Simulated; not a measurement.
**A Fermi-surface study of LaAg (space group P4/mmm, No. 123)**

```cif
data_structure
_symmetry_space_group_name_H-M 'P 1'
_symmetry_Int_Tables_number 1
_cell_length_a 3.8080
_cell_length_b 3.8080
_cell_length_c 3.8183
_cell_angle_alpha 90.000
_cell_angle_beta 90.000
_cell_angle_gamma 90.000
_cell_volume 55.37
loop_
_atom_site_label
_atom_site_type_symbol
_atom_site_fract_x
_atom_site_fract_y
_atom_site_fract_z
_atom_site_occupancy
La1 La 0.50000 0.50000 0.50000 1
Ag1 Ag 0.00000 0.00000 0.00000 1
```

Method: DFT PBE, spin-orbit coupling, plane waves, PAW; levels and slopes on a dense k mesh at the converged density. Non-magnetic. With an inversion centre and no moment every band is doubly degenerate; a pair is shown and named once. The levels come from a k mesh of 20×20×20 points. Unrelaxed database geometry. The cell comes from a database of computed structures, not from a measurement.

## 1. The sheets

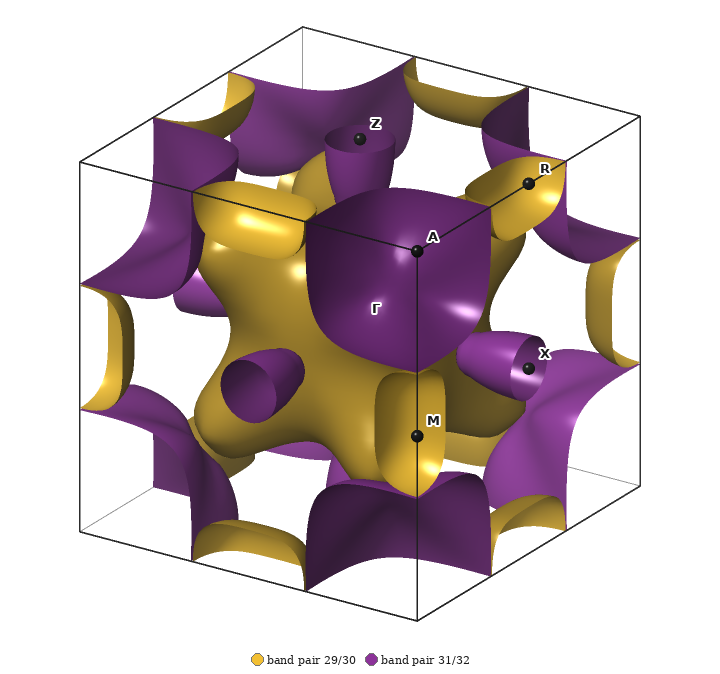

Computed Fermi surface of this crystal. Each colour is one band. The brighter face of a sheet looks towards empty states.

Q: Summarise the topology of this Fermi surface.

A: Two doubly degenerate bands cross the Fermi level; this is a three-dimensional metal.

Band pair 29/30: one hole pocket centred at Γ (18 % of the zone), one hole pocket centred at M (1.4 % of the zone) and two hole pockets centred at R (each 1.4 % of the zone).
Band pair 31/32: one electron pocket centred at A (20 % of the zone), one electron pocket centred at Z (0.74 % of the zone) and two electron pockets centred at X (each 0.61 % of the zone).
A pocket cut by a face of the zone is counted once with the part on the opposite face.

## 2. Weight on the atoms

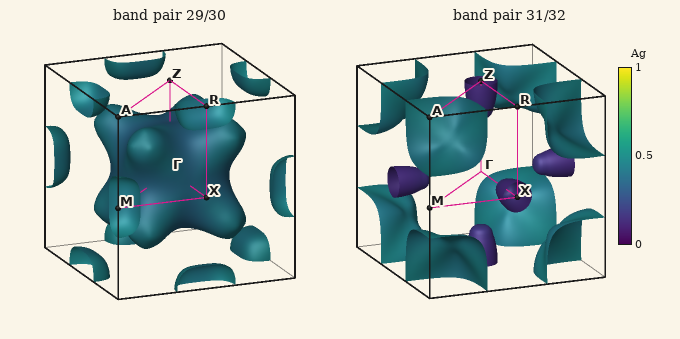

Fermi surface of this crystal, coloured by the weight of the states on Ag (Voronoi cells).

Q: How much Ag character do the sheets have, and what else?

A: Band pair 29/30: La (59 %) and Ag (41 %). Band pair 31/32: La (71 %) and Ag (29 %).

## 3. Speeds

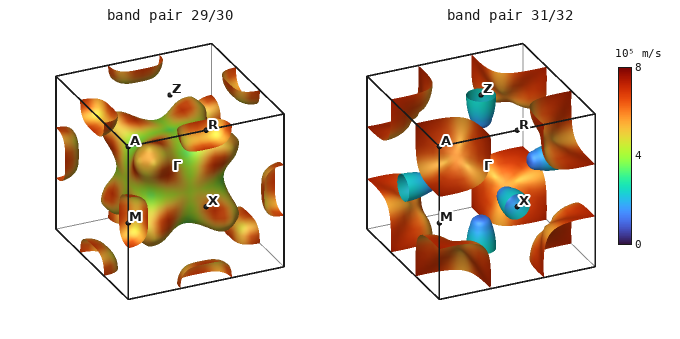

Fermi surface of this crystal, coloured by the Fermi speed.

Q: How fast are the electrons on each sheet?

A: Band pair 29/30: 4.0 to 6.6 × 10⁵ m/s over most of the sheet, 5.3 × 10⁵ m/s on average over states. Band pair 31/32: 1.5 to 7.0 × 10⁵ m/s over most of the sheet, 4.1 × 10⁵ m/s on average over states.

## 4. Cuts and bands

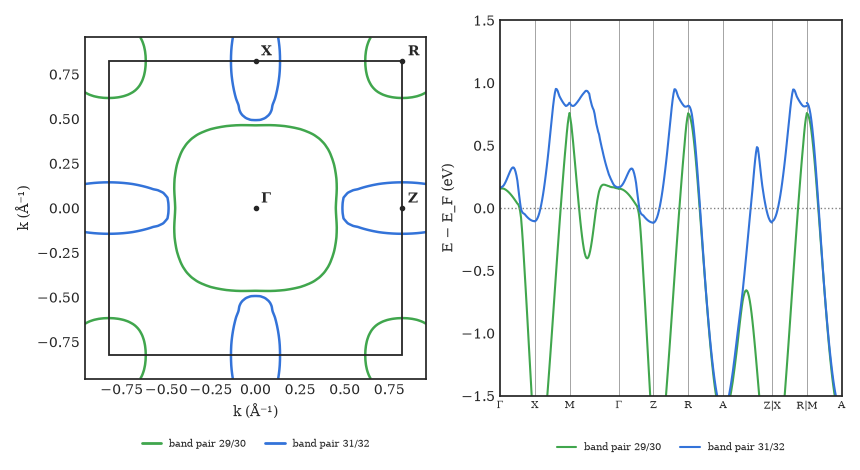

This crystal: cut through the Fermi surface in the plane through Γ, Z and R, and the bands that cross the Fermi level.

Q: Give each band's level at the labelled points, in eV from the Fermi level.

A:
| band | Γ | Z | M | A | R | X |
| --- | --- | --- | --- | --- | --- | --- |
| band pair 29/30 | +0.15 | below | +0.76 | below | +0.76 | below |
| band pair 31/32 | +0.17 | −0.12 | +0.84 | below | +0.82 | −0.10 |

Negative values are filled states; "above" and "below" lie outside the plotted window.

## 5. Quantum oscillations

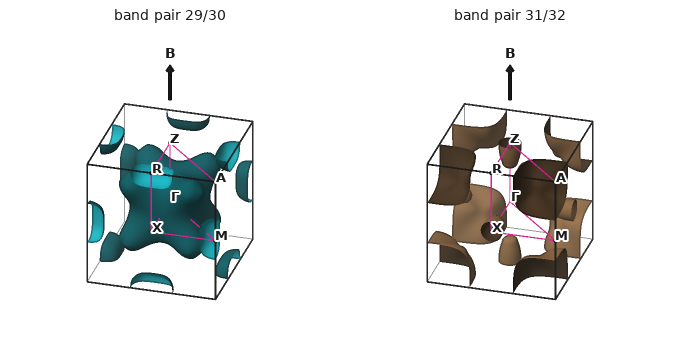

Bands of this crystal with a closed pocket at the Fermi level (other bands may have more); the arrow B points along [001]. Each panel holds one band. The brighter face of a sheet looks towards empty states. Conventional cell: a = 3.81 Å, b = 3.81 Å, c = 3.82 Å, α = 90.00°, β = 90.00°, γ = 90.00°.

Q: Estimate the largest cross-section normal to [001], and the quantum-oscillation frequency for a field along [001], of the pocket of band pair 29/30 at Γ, the pocket of band pair 29/30 at M and the pocket of band pair 31/32 at A.

A: The hole pocket of band pair 29/30 at Γ: about 0.93 Å⁻², so F = ħA/2πe ≈ 9.7 kT; it holds 0.36 holes per cell. The hole pocket of band pair 29/30 at M: about 0.15 Å⁻², so F = ħA/2πe ≈ 1.5 kT; it holds 0.029 holes per cell. The electron pocket of band pair 31/32 at A: about 1.1 Å⁻², so F = ħA/2πe ≈ 11 kT; it holds 0.41 electrons per cell.

Necks and pockets thinner than about two mesh steps aren't resolved, so separate pockets may in truth be joined.

Cost: 9.1 min on 1 thread of Arm Neoverse V1, on a shared host, peak memory 1.6 GiB.
